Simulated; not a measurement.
CsCl: several calculations on one system

**1. Vibrations**

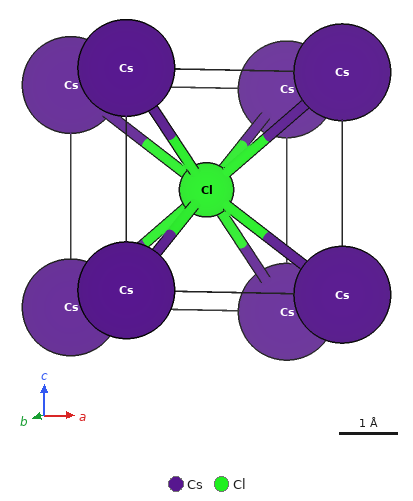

Lattice vibrations of solid CsCl relaxed at 2 GPa, at the zone centre. A ball-and-stick model of the cell of the calculation, seen from a free direction.

Method: DFT LDA, scalar-relativistic, plane waves, PAW. Set-up: plane-wave cutoff 420 eV; k-point mesh 6 × 6 × 6; occupations fixed; target pressure 2 GPa; no spin polarisation.

Frequencies are those without the non-analytic (LO–TO) term.

**Which optical modes does it have, at what frequencies, and is it stable there?**

The calculation's cell holds 2 atoms, so there are 3 optical modes, in 1 level. The optical modes span T₁u. No level is unstable.

| level | symmetry | frequency (cm⁻¹) | activity |
| --- | --- | --- | --- |
| 1 | T₁u | 133 | infrared-active |

The modes drawn as arrows (one member of each degenerate set):

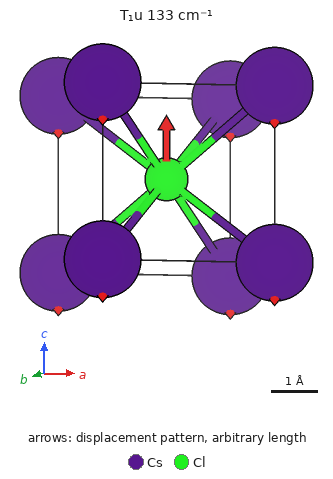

**2. Vibrations**

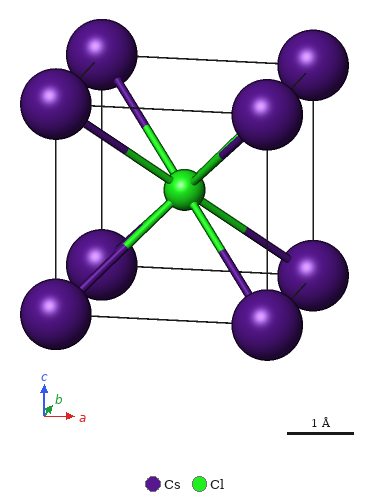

Phonons of crystalline CsCl relaxed at 50 GPa, space group Pm-3m (No. 221), at the zone centre. A ball-and-stick model of the cell of the calculation, seen from a free direction.

The calculation used DFT LDA, scalar-relativistic, plane waves, PAW.

The input:
```yaml
crystal:
  lattice:
    - [3.3234072065, 0.0, 0.0]
    - [0.0, 3.3234072065, 0.0]
    - [0.0, 0.0, 3.3234072065]
  atoms:
    - { symbol: Cs, position: [0.0, 0.0, 0.0] }
    - { symbol: Cl, position: [0.5, 0.5, 0.5] }
basis:
  ecutwfc: 420
kpoints:
  mp_grid: { grid: [8, 8, 8] }
hamiltonian:
  xc: lda
scf:
  occupations: { method: fixed }
output:
  eigenvalues: true
phonons:
  method: dfpt
  dielectric: true
  rigid_motions: translations
  eigenvectors: true
```

Run as
```bash
dft run input.yaml --threads 1 --pin off --max-ram 1228MiB --backend cpu --events-out ev --progress --plain --runs-dir out
```

Frequencies are those without the non-analytic (LO–TO) term.

### List the optical modes.

The calculation's cell holds 2 atoms, so there are 3 optical modes, in 1 level. The optical modes span T₁u. No level is unstable.

```json
{"level": "1", "symmetry": "T₁u", "frequency (cm⁻¹)": "308", "activity": "infrared-active"}
```

The modes drawn as arrows (one member of each degenerate set):

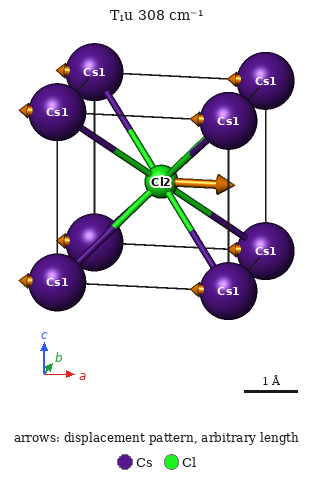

**3. One mode**

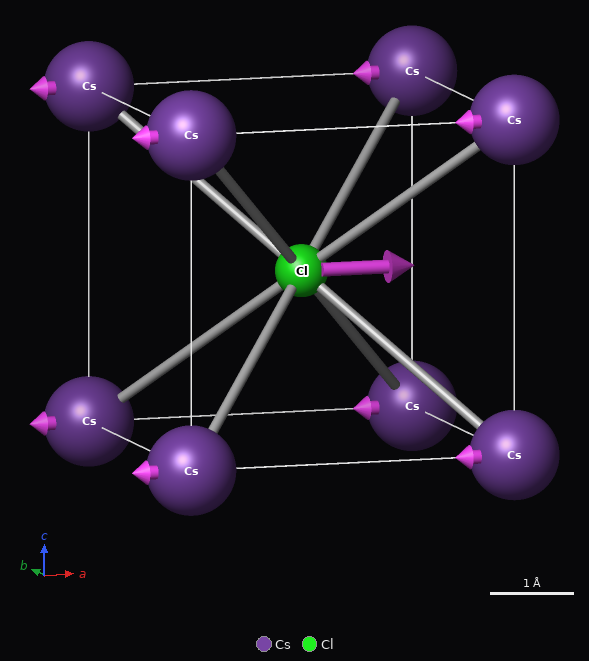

One vibrational mode of a crystal of CsCl relaxed at 1 GPa at the zone centre. The pink arrows give the relative displacements of the atoms. The picture is a ball-and-stick view of the cell of the calculation, seen slightly off an axis.

Computed with DFT PBE, scalar-relativistic, plane waves, PAW. Settings: plane-wave cutoff 420 eV; k-point mesh 6 × 6 × 6; occupations fixed; target pressure 1 GPa; no spin polarisation.

Frequencies are those without the non-analytic (LO–TO) term.

### Give the symmetry, activity and frequency of this mode.

This is the T₁u mode (triply degenerate; one member of the set is drawn) at 2.71 THz, the only optical level, infrared-active by symmetry. The Cl sublattice moves against the Cs sublattice, along a; the kinetic energy is shared as Cl 79 %, Cs 21 %. Its infrared intensity is 4.4 (D/Å)²/amu for the set. The value is the transverse one; the longitudinal partner lies at 154 cm⁻¹.

**4. Softest mode**

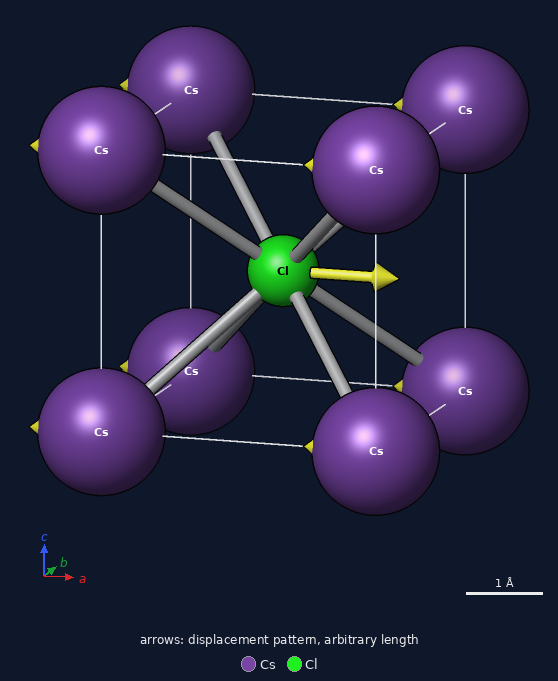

The lowest optical mode of a crystal of CsCl relaxed at 4 GPa, space group Pm-3m (No. 221), at the zone centre. The yellow arrows are the displacements of the atoms (eigenvector over the root of the mass), of arbitrary overall length and sign. Style: ball-and-stick. Shown: the cell of the calculation, slightly off an axis.

These are results of DFT LDA, scalar-relativistic, plane waves, PAW, not measurements.

Input
```yaml
crystal:
  lattice:
    - [3.8158934414, 0.0, 0.0]
    - [0.0, 3.8158934414, 0.0]
    - [0.0, 0.0, 3.8158934414]
  atoms:
    - { symbol: Cs, position: [0.0, 0.0, 0.0] }
    - { symbol: Cl, position: [0.5, 0.5, 0.5] }
basis:
  ecutwfc: 420
kpoints:
  mp_grid: { grid: [6, 6, 6] }
hamiltonian:
  xc: lda
scf:
  occupations: { method: fixed }
output:
  eigenvalues: true
phonons:
  method: dfpt
  dielectric: true
  rigid_motions: translations
  eigenvectors: true
```

Command:
```bash
dft run input.yaml --threads 1 --pin off --max-ram 1228MiB --backend cpu --events-out ev --progress --plain --runs-dir out
```

Frequencies are those without the non-analytic (LO–TO) term.

Is this crystal at a minimum with respect to the drawn distortion?

Yes: this softest mode has a real frequency, and so have all others here. That speaks for this wave vector alone: the rest of the zone isn't judged here. This is the T₁u mode (triply degenerate; one member of the set is drawn) at 150 cm⁻¹, the only optical level, infrared-active by symmetry. The Cl sublattice moves against the Cs sublattice, along a; the kinetic energy is shared as Cl 79 %, Cs 21 %. Its infrared intensity is 4.7 (D/Å)²/amu for the set. The value is the transverse one; the longitudinal partner lies at 200 cm⁻¹.

Wall times: LDA phonon run (3 runs), 19 to 22 s each; PBE phonon run, 26 s. They ran on one thread (processor not recorded). The times give a sense of scale, and aren't a controlled comparison. The program was a development build.
